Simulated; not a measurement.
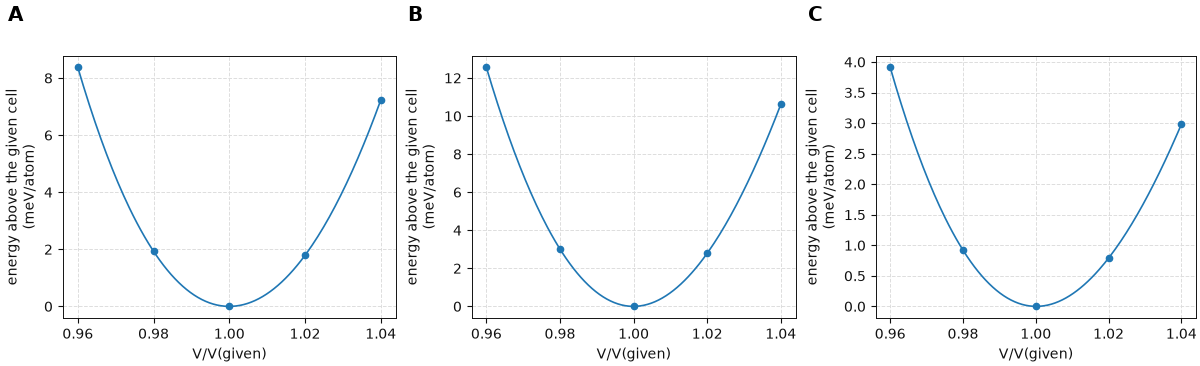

Each panel shows the energy above the given cell against V/V(given) for one of these solids: CaO, Fm-3m (No. 225), 14.1 Å³/atom; HgO, P3_121 (No. 152), 17.1 Å³/atom; TaP, I4_1/amd (No. 141), 16.4 Å³/atom.

Computed with an electronic-structure code: plane-wave density functional theory, PAW datasets, Gaussian smearing 0.05 eV: equation of state, the given zero-pressure cell scaled in volume with shape and atoms relaxed (as far as symmetry leaves them free). Level: rPW86-PBE with rVV10, no spin polarisation. The state reached is without moments.

> Match the panels to the solids.

A is CaO (energy above the given cell from 0.00 meV/atom to 8.37 meV/atom); B is TaP (energy above the given cell from 0.00 meV/atom to 12.55 meV/atom); C is HgO (energy above the given cell from 0.00 meV/atom to 3.91 meV/atom).

For HgO, limits of the calculation: no spin-orbit coupling, which matters for these elements.

For TaP, limits of the calculation: no spin-orbit coupling, which matters for these elements.

Timing: 15 of the runs behind this (inputs of 2 to 6 atoms) took 0.43 to 18 s of wall time each (median 10 s), on 4 threads of Arm Neoverse V1 or Arm Neoverse V2. The hosts were shared with other jobs. The program was a development build.
